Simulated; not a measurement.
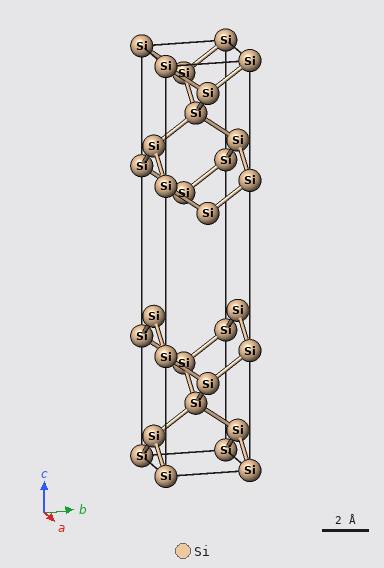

Ball-and-stick representation of a periodic structure, projected slightly off an axis. One conventional unit cell is framed, with atoms on its boundary repeated.

A stick is drawn for Si–Si up to 2.58 Å (cut-off distances).

### How many atoms are there in one cell?

11 (silicon), counting shared atoms by their share.

### What are the crystal system and the lattice centring?

Primitive tetragonal.

### What is the Hermann-Mauguin symbol of the space group?

P-4m2 (No. 115).

Its origin is a measured structure from the Crystallography Open Database, from which, or from its relaxed cell, a slab was cut. Earlier steps of the study may have refined or changed the cell and positions. An electronic-structure calculation with the program was run on it.

Time and hardware: the PBEsol single point behind this (11 atoms in its input) took 14 s of wall time on one thread of Intel Xeon Platinum 8488C (Sapphire Rapids), with a peak memory of 0.54 GiB. The host was shared with other jobs. The program was a development build.
